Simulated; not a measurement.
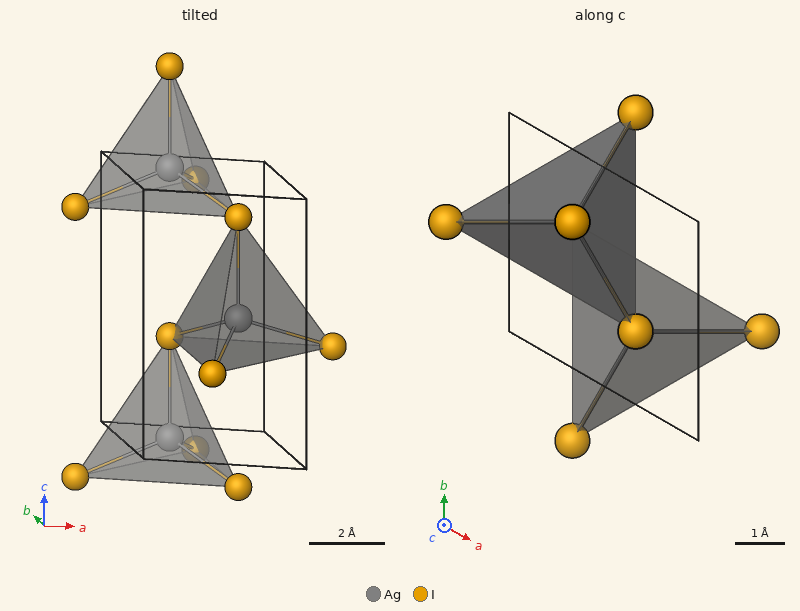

We look at a polyhedral model of the crystal slightly off an axis and along the c axis. The frame is the conventional unit cell; atoms at its boundary are shown with their periodic copies. Some atoms of the next cells are drawn as well. Cell: a = 4.55 Å, b = 4.55 Å, c = 7.47 Å, α = 90.00°, β = 90.00°, γ = 120.00°.

Where the cell comes from: a structure as deposited in the Crystallography Open Database, scaled to 98.2 % of the listed volume. No relaxation was applied. It went into a calculation with the program.

Characterise what is shown.

Answer. The material is AgI. Its lattice is primitive hexagonal, its space group P6_3mc (No. 186). Prototype: wurtzite. With Z = 2, the cell contains 2 Ag, 2 I. The polyhedra are AgI4 tetrahedra; they share corners. About every Ag there are four I in a tetrahedral arrangement at about 2.8 Å. Each I atom has four Ag in a tetrahedral arrangement at about 2.8 Å around it.

Setup: unnamed code, DFT, PAW plane waves, r2SCAN; a 500 eV plane-wave basis, a 7×7×4 k-point mesh, Gaussian smearing of 0.1 eV, no spin polarisation.

What does the calculation say: metal or gapped?

Answer. A semiconductor at this level, with a gap of 1.86 eV on the k-mesh.

How are the electrons shared out in a Bader analysis?

Answer. Ag +0.33 e; I -0.33 e.

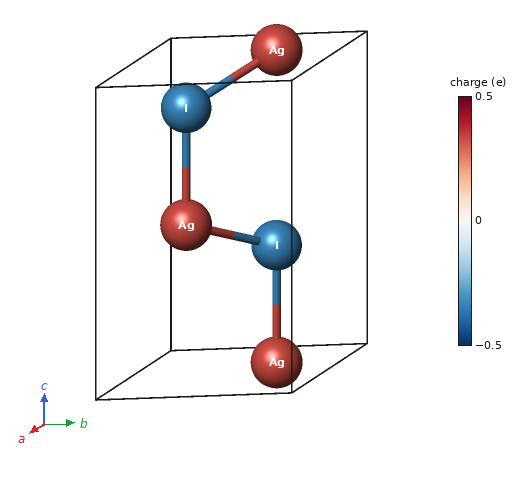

The atoms coloured by those charges. The run's cell of 4 atoms is drawn.

Does the calculation find this structure at rest?

Answer. No. The largest force is 0.03 eV/Å. The pressure is 2.0 GPa, so the cell would expand.

Timing: the run behind this (4 atoms in its input) needed 60 s (wall time) on one thread (processor not recorded). The program was a development build.
